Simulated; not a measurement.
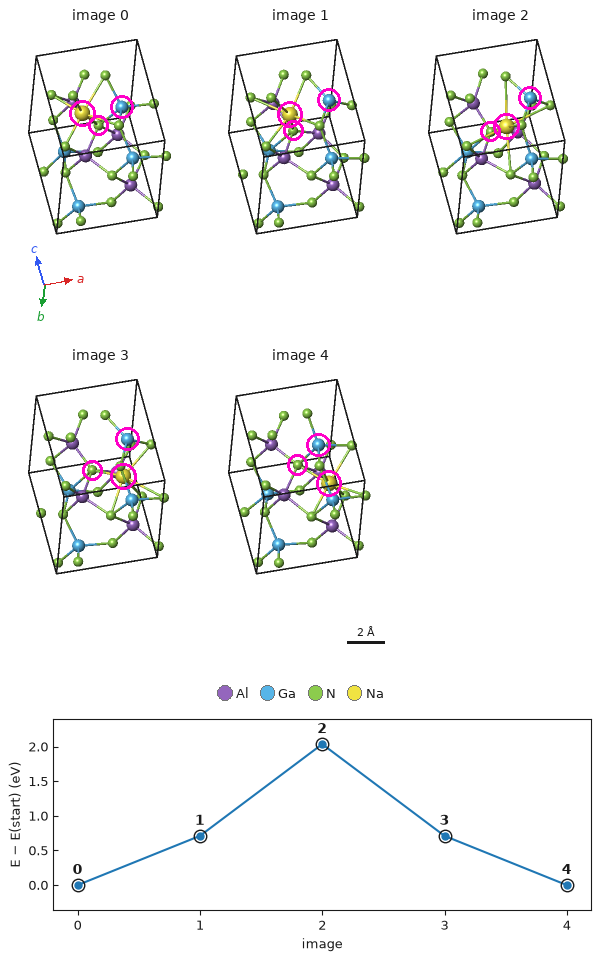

A search for the minimum-energy path of a defect cell of composition NaAl₄Ga₄N₈ (cell charge +1) (17 atoms in the cell) by the nudged elastic band. Images are numbered from 0 (start) to 4 (end). Style: ball-and-stick. Shown: the reduced simulation cell (origin moved), from a free direction. The atoms that move most are ringed. Lengths and directions refer to the drawn axes. Bonds to atoms that aren't drawn are left out.

The calculation used DFT PBE, scalar-relativistic, plane waves, PAW.

The input:
```yaml
crystal:
  lattice:
    - [1.5861104019, -2.7472238026, 5.1427755772]
    - [1.5861104019, -2.7472238026, -5.1427755772]
    - [3.1722208039, 5.4944476051, 0.0]
  atoms:
    - { symbol: Al, position: [1.0163049004, -0.0007524093, 0.5155257612] }
    - { symbol: Al, position: [0.4973588878, 0.503248513, 0.5005965628] }
    - { symbol: Al, position: [1.0004528976, 0.0123455928, -0.003365] }
    - { symbol: Al, position: [0.4843136797, 0.4962003162, -0.0033707058] }
    - { symbol: Ga, position: [0.9131053916, 0.3948863724, 0.3437282225] }
    - { symbol: Ga, position: [0.4488723885, 0.9306216209, 0.3437266202] }
    - { symbol: Ga, position: [0.906168312, 0.3986892201, 0.8048427244] }
    - { symbol: Ga, position: [0.4162956761, 0.9185148245, 0.8347949466] }
    - { symbol: "N", position: [0.7226316777, 0.6065264746, 0.3376547655] }
    - { symbol: "N", position: [0.231150009, 0.1150375869, 0.3376586695] }
    - { symbol: "N", position: [0.7189258245, 0.6103512723, 0.8292654455] }
    - { symbol: "N", position: [0.2276705156, 0.1129670527, 0.8406231912] }
    - { symbol: "N", position: [0.8281356069, 0.1712959349, 0.4994034372] }
    - { symbol: "N", position: [0.3093404516, 0.6879573519, 0.4972795742] }
    - { symbol: "N", position: [0.8139517779, 0.1925755027, -0.0009324113] }
    - { symbol: "N", position: [0.3065087341, 0.6851330441, -0.0009309032] }
    - { symbol: Na, position: [0.9887563014, 0.6751039035, 0.163834597] }
total_charge: 1
basis:
  ecutwfc: 420
  xc_grid: 2
kpoints:
  mp_grid: { grid: [2, 2, 2], shift: [0.5, 0.5, 0.5] }
hamiltonian:
  xc: pbe
scf:
  occupations: { method: gaussian, width: 0.02 }
output:
  forces: true
neb:
  images: 3
  f_tol: 0.05
  max_iterations: 70
  order_check: false
  final_atoms:
    - { symbol: Al, position: [0.9973480498, 0.003237675, 0.5005965628] }
    - { symbol: Al, position: [0.5162781705, 0.4992208607, 0.5155257612] }
    - { symbol: Al, position: [0.9842894071, -0.0038178976, -0.003365] }
    - { symbol: Al, position: [0.500428978, 0.5123156145, -0.0033707058] }
    - { symbol: Ga, position: [0.94884185, 0.4306228309, 0.3437282225] }
    - { symbol: Ga, position: [0.4131049993, 0.8948542317, 0.3437266202] }
    - { symbol: Ga, position: [0.9162801221, 0.4184992705, 0.8347949466] }
    - { symbol: Ga, position: [0.4061535042, 0.8986744124, 0.8048427244] }
    - { symbol: "N", position: [0.731128291, 0.6150230878, 0.3376547655] }
    - { symbol: "N", position: [0.2226210826, 0.1065086605, 0.3376586695] }
    - { symbol: "N", position: [0.7276561384, 0.6129526756, 0.8406231912] }
    - { symbol: "N", position: [0.2189141731, 0.110339621, 0.8292654455] }
    - { symbol: "N", position: [0.8093222223, 0.1879391226, 0.4972795742] }
    - { symbol: "N", position: [0.3281075023, 0.6712678303, 0.4994034372] }
    - { symbol: "N", position: [0.806492086, 0.1851158108, -0.0009324113] }
    - { symbol: "N", position: [0.3139360527, 0.6925603626, -0.0009309032] }
    - { symbol: Na, position: [1.4887306934, 1.1750782956, 0.163834597] }
```

Command:
```bash
dft run input.yaml --threads 4 --pin off --max-ram 10240MiB --backend cpu --events-out ev --progress --plain --runs-dir out
```

**What happens along the path, and what is the barrier?**

The barrier is about 2.04 eV in both directions, with image 2 at the top; the ends have the same energy. The Na atom travels furthest, 3.17 Å from end to end, along [1 1 0], on a path that bends up to 0.21 Å away from the straight line. At the highest image its nearest neighbour (N) is 1.97 Å away, against 2.12 Å at the start, and the surrounding atoms stand up to 1.01 Å off the mean of their end positions. The band is converged.

Limits of the set-up: the periodic images lie only 6.0 Å apart, so the values are limited by the cell's size; the cell is charged, on a uniform background, and energies carry no finite-size correction.

The run took 61 s on 4 threads of Intel(R) Xeon(R) 6975P-C (Granite Rapids), with other jobs on the host, peak memory 0.97 GiB.
